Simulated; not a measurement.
**Geometry relaxation, with input and output: B₂₄N₂₅ (part 1 of 4)**

The run: geometry relaxation of B₂₄N₂₅ (defect cell, 49 atoms in the cell). Method and program: DFT PBE, scalar-relativistic, plane waves, PAW, spin-polarised.

The structure derives from a Materials Project entry. It belongs to a series of runs on one base structure; here: N interstitial, charge +0, atoms relaxed at the host's cell.

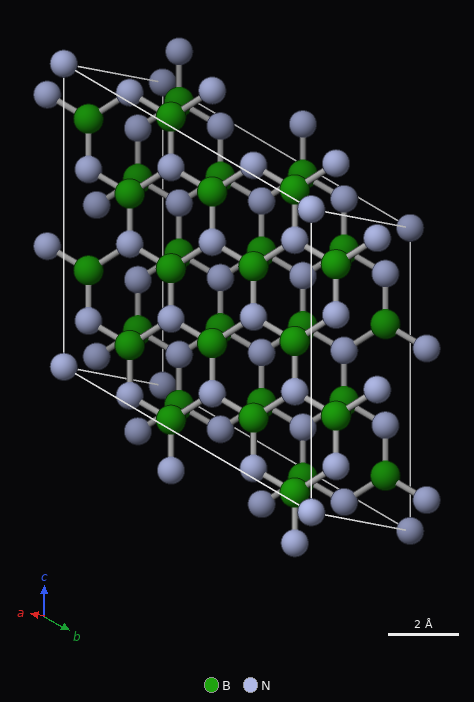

**Figure 1.** The starting structure (ball-and-stick view of the cell of the calculation, seen at an oblique angle; bonded neighbours outside the cell are drawn too).

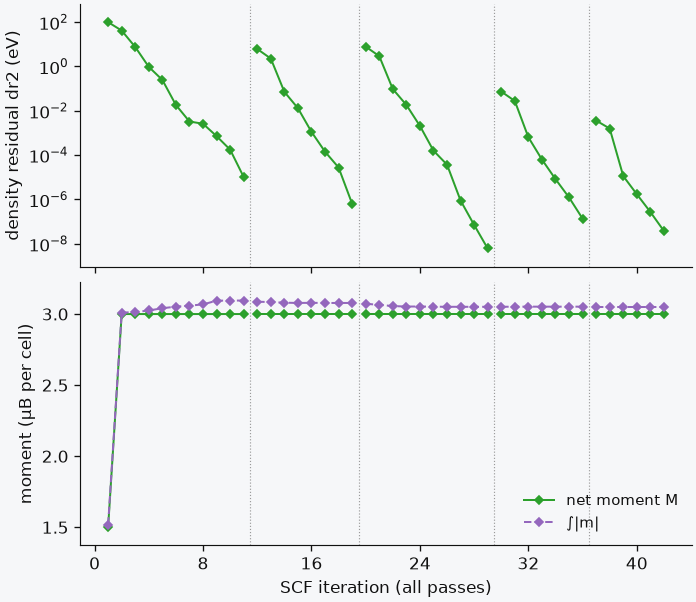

**Figure 2.** Convergence of the self-consistent field: density residual dr2 and magnetic moment against the SCF iteration. The dotted lines part the SCF passes of the relaxation: geometry steps, rejected trials and re-solves on a re-selected basis. The 5 passes take 6 to 11 iterations each, 42 in all. The net moment goes from 1.5 to 3.0 μB per cell.

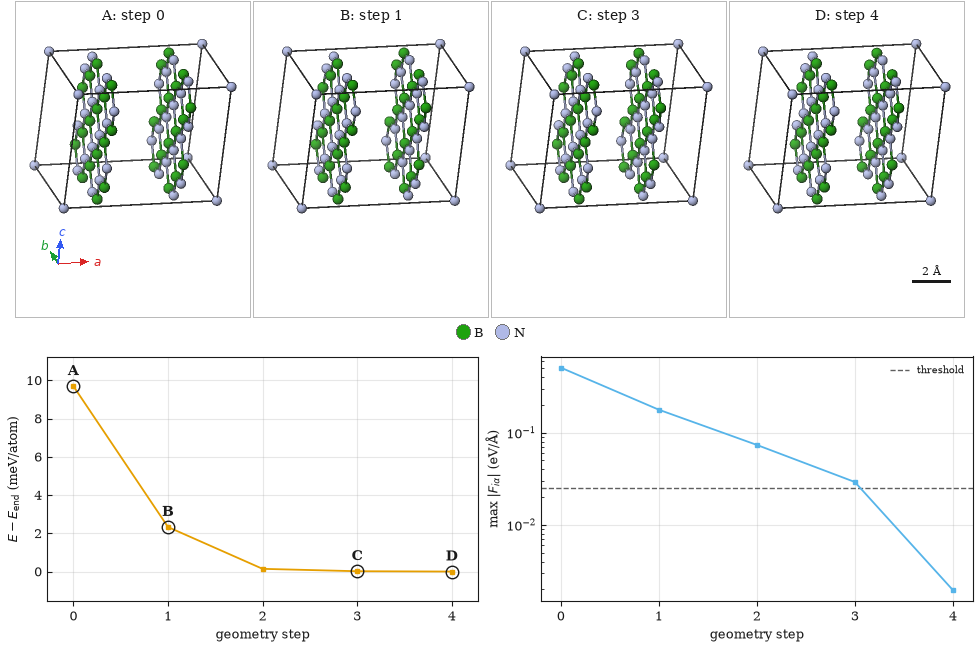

**Figure 3.** Frames of the relaxation (ball-and-stick view of the cell of the calculation, seen slightly off an axis) above the curves, on which the letters mark them (the first geometry is step 0 here and step 1 in the log).

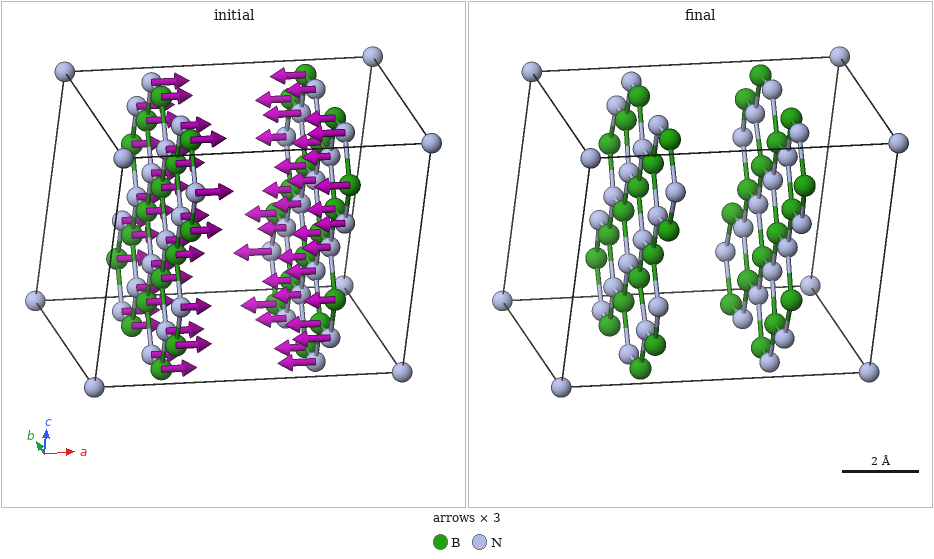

**Figure 4.** Before (left) and after (right) the relaxation, at one scale (ball-and-stick view of the cell of the calculation, seen slightly off an axis). The pink arrows give the displacements, magnified 3 times. The largest moves, 0.35 Å, are those of N25, N34, N35, N37, N47 and N48. By element the largest moves are N 0.35 Å, B 0.33 Å. The lattice vectors keep their values. The energy falls by 9.7 meV per atom in 4 geometry steps. The largest force component goes from 0.51 to 0.002 eV/Å. (Atoms are counted from 1 in the order of the input.)

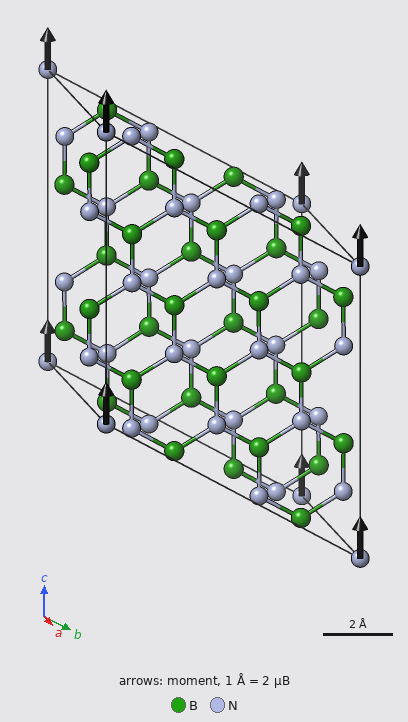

**Figure 5.** Magnetic moments of the sites as black arrows (ball-and-stick view of the cell of the calculation, seen slightly off an axis); small moments hardly show. The run is collinear, so the axis drawn is arbitrary. Site moments: N49 (2.54 μB). They are counted near the atoms and needn't add up to the moment of the cell. Atoms are counted from 1 in the order of the input.

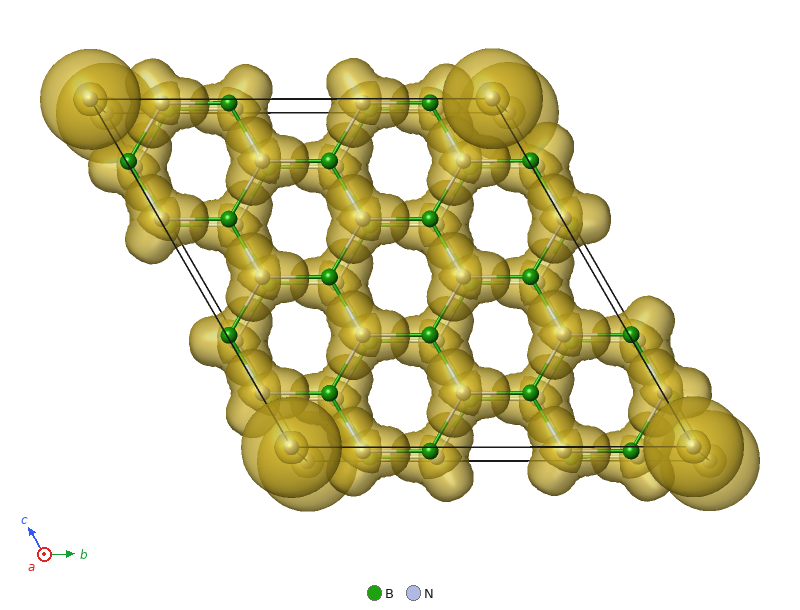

**Figure 6.** Isosurface of the ELF at 0.7 (yellow), seen at an oblique angle. Only the valence region is drawn (cores and ρ < 0.01 e/Å³ removed). Sticks mark near contacts. The outline is the calculation cell. The fields are those of the smooth PAW valence density.

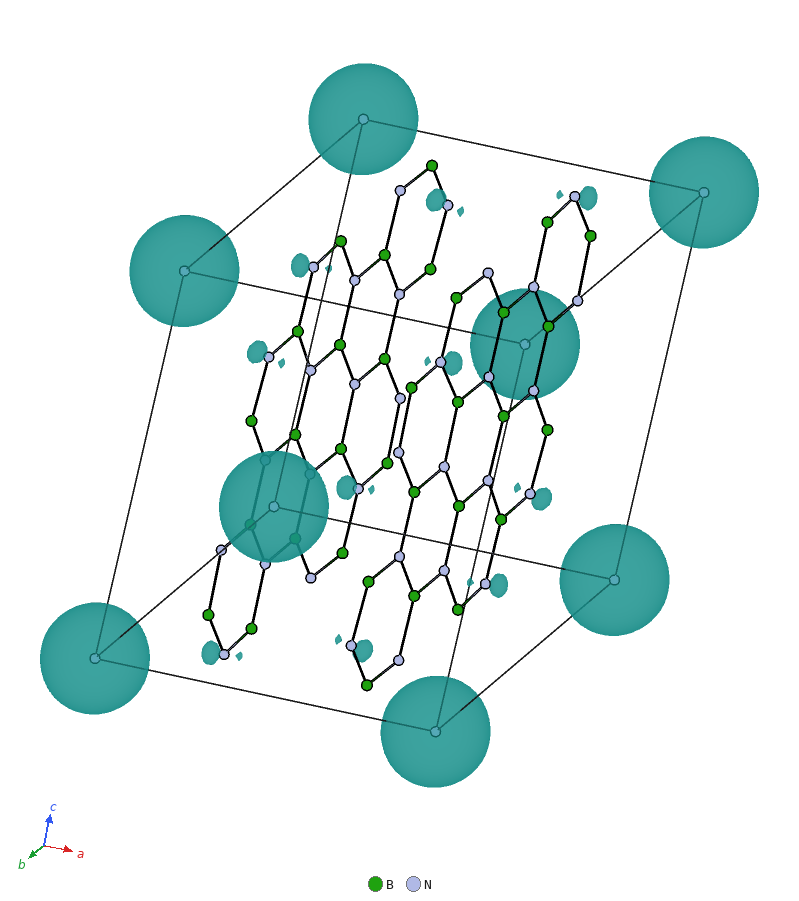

**Figure 7.** Isosurfaces of the spin density at +0.05 (teal) and −0.05 e/Å³ (pink), seen at an oblique angle. Sticks mark near contacts. The outline is the calculation cell. The largest spin moments sit on N: +2.5 μB in one cell of 49 atoms: a single local moment. The cell of the calculation (49 atoms) carries 3.0 μB net. Only one sign reaches the isovalue.

These pictures come from the run below.

Input:
```yaml
crystal:
  lattice:
    - [0.0, 0.0, 8.3431560662]
    - [7.5365434625, -4.3512253968, 0.0]
    - [0.0, 8.7024507937, 0.0]
  atoms:
    - { symbol: B, position: [0.25, 0.0, 0.1666666667], spin: 0.077 }
    - { symbol: B, position: [0.25, 0.5, 0.1666666667] }
    - { symbol: B, position: [0.25, 0.3333333333, 0.3333333333] }
    - { symbol: B, position: [0.25, 0.1666666667, 0.5] }
    - { symbol: B, position: [0.25, 0.0, 0.6666666667] }
    - { symbol: B, position: [0.25, 0.8333333333, 0.3333333333] }
    - { symbol: B, position: [0.25, 0.6666666667, 0.5] }
    - { symbol: B, position: [0.25, 0.5, 0.6666666667] }
    - { symbol: B, position: [0.25, 0.3333333333, 0.8333333333] }
    - { symbol: B, position: [0.25, 0.1666666667, 0.0], spin: 0.077 }
    - { symbol: B, position: [0.25, 0.8333333333, 0.8333333333], spin: 0.077 }
    - { symbol: B, position: [0.25, 0.6666666667, 0.0] }
    - { symbol: B, position: [0.75, 0.1666666667, 0.1666666667], spin: 0.077 }
    - { symbol: B, position: [0.75, 0.6666666667, 0.1666666667] }
    - { symbol: B, position: [0.75, 0.5, 0.3333333333] }
    - { symbol: B, position: [0.75, 0.3333333333, 0.5] }
    - { symbol: B, position: [0.75, 0.1666666667, 0.6666666667] }
    - { symbol: B, position: [0.75, 0.0, 0.3333333333] }
    - { symbol: B, position: [0.75, 0.8333333333, 0.5] }
    - { symbol: B, position: [0.75, 0.6666666667, 0.6666666667] }
    - { symbol: B, position: [0.75, 0.5, 0.8333333333] }
    - { symbol: B, position: [0.75, 0.3333333333, 0.0] }
    - { symbol: B, position: [0.75, 0.0, 0.8333333333], spin: 0.077 }
    - { symbol: B, position: [0.75, 0.8333333333, 1.0], spin: 0.077 }
    - { symbol: "N", position: [0.75, 0.0, 0.1666666667], spin: 0.077 }
    - { symbol: "N", position: [0.75, 0.5, 0.1666666667] }
    - { symbol: "N", position: [0.75, 0.3333333333, 0.3333333333] }
    - { symbol: "N", position: [0.75, 0.1666666667, 0.5] }
    - { symbol: "N", position: [0.75, 0.0, 0.6666666667] }
    - { symbol: "N", position: [0.75, 0.8333333333, 0.3333333333] }
    - { symbol: "N", position: [0.75, 0.6666666667, 0.5] }
    - { symbol: "N", position: [0.75, 0.5, 0.6666666667] }
    - { symbol: "N", position: [0.75, 0.3333333333, 0.8333333333] }
    - { symbol: "N", position: [0.75, 0.1666666667, 0.0], spin: 0.077 }
    - { symbol: "N", position: [0.75, 0.8333333333, 0.8333333333], spin: 0.077 }
    - { symbol: "N", position: [0.75, 0.6666666667, 0.0] }
    - { symbol: "N", position: [0.25, 0.1666666667, 0.1666666667], spin: 0.077 }
    - { symbol: "N", position: [0.25, 0.6666666667, 0.1666666667] }
    - { symbol: "N", position: [0.25, 0.5, 0.3333333333] }
    - { symbol: "N", position: [0.25, 0.3333333333, 0.5] }
    - { symbol: "N", position: [0.25, 0.1666666667, 0.6666666667] }
    - { symbol: "N", position: [0.25, 0.0, 0.3333333333] }
    - { symbol: "N", position: [0.25, 0.8333333333, 0.5] }
    - { symbol: "N", position: [0.25, 0.6666666667, 0.6666666667] }
    - { symbol: "N", position: [0.25, 0.5, 0.8333333333] }
    - { symbol: "N", position: [0.25, 0.3333333333, 0.0] }
    - { symbol: "N", position: [0.25, 0.0, 0.8333333333], spin: 0.077 }
    - { symbol: "N", position: [0.25, 0.8333333333, 1.0], spin: 0.077 }
    - { symbol: "N", position: [0.0, 0.0, 0.0], spin: 0.077 }
  host:
    lattice:
      - [2.5121811542, 0.0, 0.0]
      - [-1.2560905771, 2.1756126984, 0.0]
      - [0.0, 0.0, 8.3431560662]
    atoms:
      - { symbol: B, position: [0.3333333333, 0.6666666667, 0.25] }
      - { symbol: B, position: [0.6666666667, 0.3333333333, 0.75] }
      - { symbol: "N", position: [0.3333333333, 0.6666666667, 0.75] }
      - { symbol: "N", position: [0.6666666667, 0.3333333333, 0.25] }
basis:
  ecutwfc: 420
  xc_grid: 2
kpoints:
  mp_grid: { grid: [2, 2, 2], shift: [0.0, 0.0, 0.0] }
hamiltonian:
  xc: pbe
scf:
  occupations: { method: gaussian, width: 0.01 }
output:
  forces: true
  stress: false
  eigenvalues: true
  populations: true
  charged_corrections:
    defect_position: [0.0, 0.0, 0.0]
    epsilon: [[5.4678, 0.0, 0.0], [0.0, 5.4678, 0.0], [0.0, 0.0, 2.1413]]
  write_density: true
  write_potential: true
  elf: true
  volumetric_format: npy
magnetization:
  spin_polarized: true
relax:
  adjacent_minimum: "off"
  f_tol: 0.025
  max_steps: 45
```

Launch command:
```bash
dft run input.yaml --threads 4 --pin off --max-ram 6144MiB --backend cpu --events-out ev --progress --plain --runs-dir out
```

The program's output:
```
Engine: dft, aarch64-unknown-linux-gnu
Pseudopotentials: kind: paw
Pseudopotential: B, paw, valence charge 3, recommended cutoff 420 eV (normal), B.paw
Pseudopotential: N, paw, valence charge 5, recommended cutoff 420 eV (normal), N.paw
Functional definition: PBE
  parameter kappa = 0.804
  parameter beta = 0.06672455060314922
  exchange = pbe_x(kappa = kappa, mu = beta*pi^2/3)
  correlation = pbe_c(beta = beta)
Crystal: 49 atoms, lattice volume = 547.198 Å³
Basis set: ecut = 420 eV, 10701 PW (Γ), exchange–correlation on 120×120×120 points (8 copies of the dense FFT grid, shifted against one another)
Bands: 149, of which v1, the nominal top of the filled ones, is band 99 counted from 1 (98 counted from 0)
Symmetry: 12 space group operations
Space group: P-31m (ITA 162), of the structure as read, at distance tolerance 8.2e-5 Å
Magnetic group: BNS 162.73 (UNI 1303), of the structure as read, at distance tolerance 8.2e-5 Å
k-points: 4 of 8
Non-local potential: B, projectors of the file, l = 0: 2, l = 1: 2, l = 2: 1
Non-local potential: N, projectors of the file, l = 0: 2, l = 1: 2, l = 2: 1
PAW form: soft (Blöchl's): semilocal exchange-correlation on the pseudo side does not see the compensation charge
PAW one-centre angular grid: B, 110 points (default); XC on 64 Gauss nodes
PAW one-centre angular grid: N, 110 points (default); XC on 64 Gauss nodes
Starting moments: Σ|m| = 1.001 μB on 13 of 49 sites
Initial wavefunctions: pseudopotential atomic-orbital guess
Functional: x = pbe(κ = 0.804, μ = 0.2195149727645171), c = pbe(β = 0.06672455060314922)
```

Time and hardware: a run of the PBE relaxation behind this (49 atoms in its input) took 95 s on 4 threads of Arm Neoverse V1, with a peak memory of 2 GiB. The machine was shared with other jobs. The program was a development build.
